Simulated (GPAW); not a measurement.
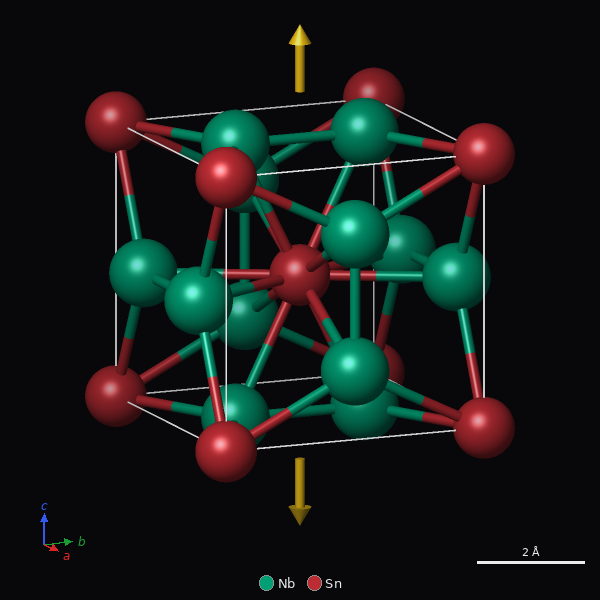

Nb₃Sn, Cr₃Si (A15) type, space group Pm-3n (No. 223). The run's cell of 8 atoms is drawn unstrained, with atoms on its boundary repeated; the arrows mark the Cartesian direction z (along c), along which it is stretched or compressed while the other dimensions are held. The atoms keep their fractional positions. The cell is a structure as deposited in the Crystallography Open Database.

Alike in all runs: GPAW 26.7.0; functional PBEsol; potentials PAW data sets generated in the run's folder for this functional; cutoff 600 eV; k mesh 5 × 5 × 5 on the run's cell of 8 atoms; occupations fermi-dirac, width 0.05 eV; no spin polarisation; no spin-orbit coupling. Stress is positive in compression, averaged over the directions named.

| strain (%) | ΔE (meV/atom) | stress along z (GPa) | stress across, x/y (GPa) |
| --- | --- | --- | --- |
| −4 | 16.7 | 11.50 | 1.43 |
| −2 | 0.2 | 3.54 | -0.84 |
| −1 | -1.7 | 0.14 | -1.91 |
| 0 | 0.0 | -2.94 | -2.94 |
| +1 | 5.0 | -5.75 | -3.90 |
| +2 | ? | ? | ? |
| +4 | 37.2 | -12.90 | -6.46 |

Fit the stress along the strain with a parabola, read off its slope at zero strain, and fill in the missing row.

Answer. The slope at zero strain is -304 GPa per unit strain, so the clamped-ion stiffness of this cell along z (C33 in these Cartesian axes) is about 300 GPa. The fit puts the stress at +2 % at -8.48 GPa. The run gave -8.33 GPa along, -4.81 GPa across and ΔE = 13.0 meV/atom.

At which strain does the stress along the strained direction vanish?

Answer. Near −0.9 %: the cell as given is stretched along it at this level of theory (-2.9 GPa), so the energy is least there and not at zero.

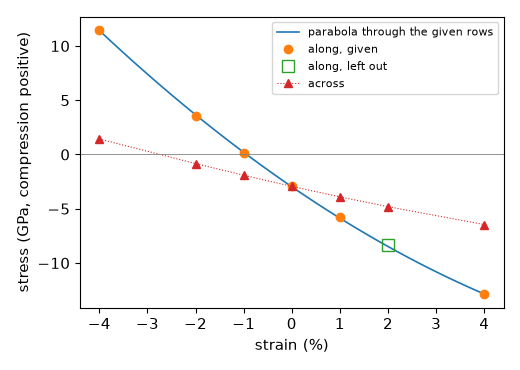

Stress against strain.

Caveat: the density grid can change from cell to cell, which puts small steps into energies and stress; letting the atoms relax at each strain would lower the stiffness, in open frameworks by much; the slope belongs to a cell under 3 GPa of tension, not to the crystal at rest.

Cost: 7 timed runs behind this (PBEsol single point; inputs of 8 atoms) took 99 s to 4.5 min of wall time each (median 4.3 min), on one thread of Arm Neoverse V2. The hosts were shared with other jobs, which can slow a run.
